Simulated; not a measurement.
CuO

```
CELL_PARAMETERS angstrom
3.98194 0.00000 0.00000
0.00000 4.30710 0.00000
0.00000 0.00000 5.15593
ATOMIC_POSITIONS crystal
Cu 0.25000 0.75000 0.50000
Cu 0.75000 0.25000 0.50000
Cu 0.25000 0.25000 0.00000
Cu 0.75000 0.75000 0.00000
O 0.00000 0.50000 0.75000
O 0.50000 0.00000 0.75000
O 0.00000 0.50000 0.25000
O 0.50000 0.00000 0.25000
```

Space group Cccm; a cell that goes back to a database of computed crystals (as listed there, or changed since), not necessarily the ambient phase.

Theory: Kohn-Sham DFT of a periodic cell, PBE, built-in PAW.

The density is the valence pseudo-density of a PAW calculation; it isn't the true density close to the nuclei.

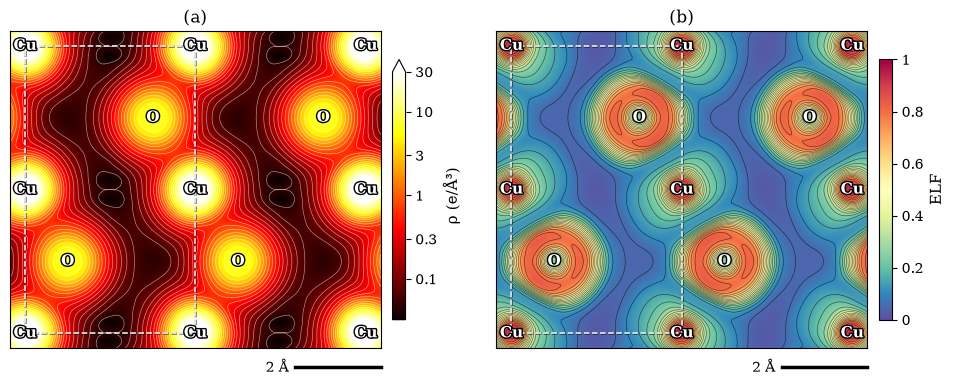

Figure 1. (a) valence pseudo-density; (b) ELF on the (011̄) plane of the conventional cell.

Read the bonding off the picture.

The section cuts through Cu and O sites. Cu–O (1.95 Å): ρ is about 0.64 e/Å³ halfway; the ELF peaks at about 0.85 in the valence shell of O, 0.6 Å from its nucleus, and is about 0.20 at the midpoint: no shared electron pair shows on this line. Between the atoms the lowest density in this plane is 0.03 e/Å³. The features right at Cu lie inside the PAW spheres, where the map follows smoothed inner orbitals and isn't to be read closely.

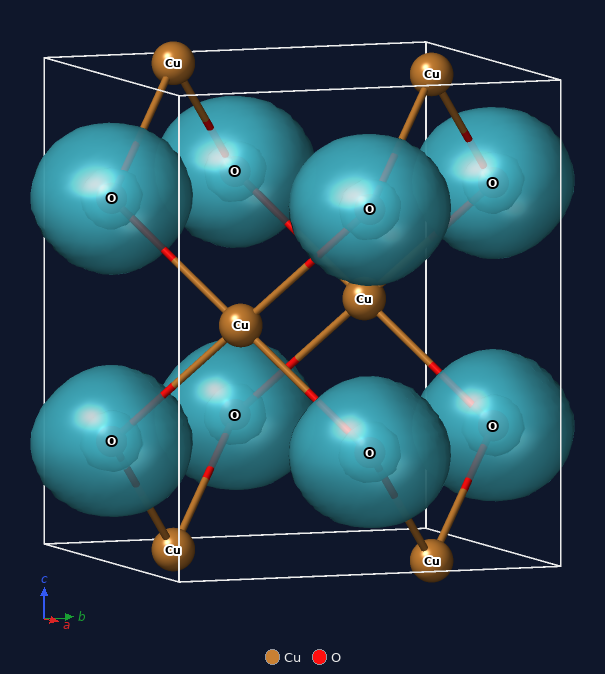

Figure 2. Isosurface of the electron localisation function at 0.65 (cyan), seen slightly off an axis. Only the valence region is drawn (cores and ρ < 0.01 e/Å³ removed). Sticks mark near contacts.

Describe the localisation domains.

The ELF exceeds this value in four regions wrapped around O (the valence shell of each), counted in one cell of 8 atoms. Regions shared between cells count once.

Metal or insulator at this level of theory?

It has no gap at the Fermi level in this calculation; for some compounds with open d or f shells that is a failure of the functional, or of the magnetic order tried, and not a property.

The run behind this (4 atoms in its input) took 6.3 s on 2 threads of Arm Neoverse V2, with a peak memory of 0.47 GiB. Launch command: `dft run input.yaml --threads 2 --pin off --max-ram 5632MiB --backend cpu --events-out ev --progress --plain --runs-dir out`. The host was shared, so the time is rough. The program was a development build.
